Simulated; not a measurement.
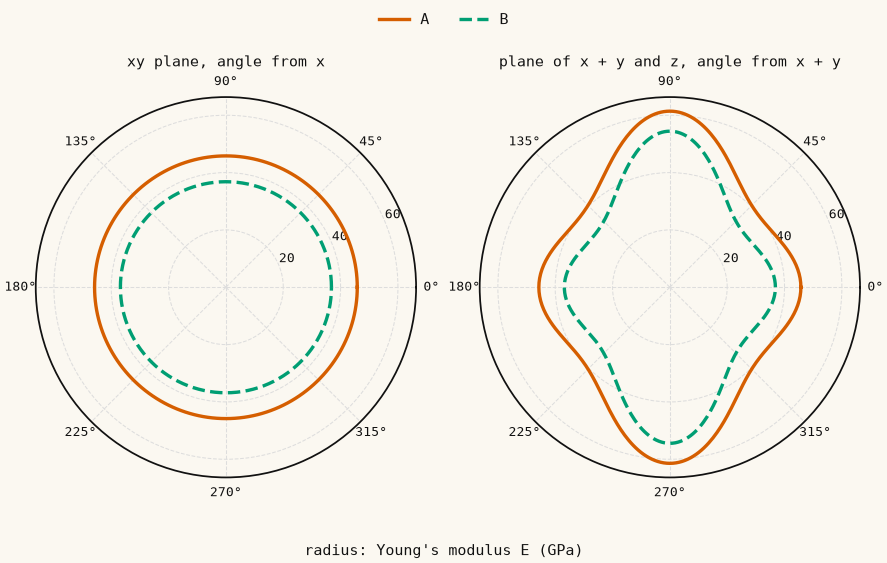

The figure compares two calculations of the directional Young's modulus. The first is for CdSe, space group P6_3mc (No. 186).

The given structure:
```
CELL_PARAMETERS angstrom
4.30000 0.00000 0.00000
-2.15000 3.72391 0.00000
0.00000 0.00000 7.02000
ATOMIC_POSITIONS crystal
Cd 0.66667 0.33333 0.50000
Cd 0.33333 0.66667 0.00000
Se 0.66667 0.33333 0.88500
Se 0.33333 0.66667 0.38500
```

Calculation: plane-wave DFT, no spin polarisation; elastic constants in Voigt order on the axes of the given cell. Level: PBE.

| setting | value |
| --- | --- |
| k mesh | 5×5×3 |
| occupations | fixed |
| potentials | built-in PAW |
| wave cutoff | 420 eV |
| density cutoff | 1680 eV |
| program settings | xc grid level 2, xc grid task forces |

In the second, Se is replaced by S on all its sites, which gives CdS in the same structure (cell of 25.12 Å³/atom against 28.10).

Which of A and B is the second calculation, and what did the change do?

A. The bulk modulus rises from 57.8 to 62.6 GPa (+8.3 %), the shear modulus rises from 12.9 to 16.0 GPa (+24 %), the least Young's modulus over all directions rises from 31.9 to 39.8 GPa (+25 %) and the largest rises from 54.4 to 61.4 GPa (+13 %).

Of two timed runs behind this (PBE elastic-constant; inputs of 4 atoms), the shorter needed 2 min of wall time and the longer 3 min, on 2 threads of Intel Xeon at 2.5 GHz (Skylake/Cascade Lake). Launch command: `dft run input.yaml --threads 2 --pin off --max-ram 5632MiB --backend cpu --events-out ev --progress --plain --runs-dir out`. The hosts were shared, so the times are rough. The program was a development build.
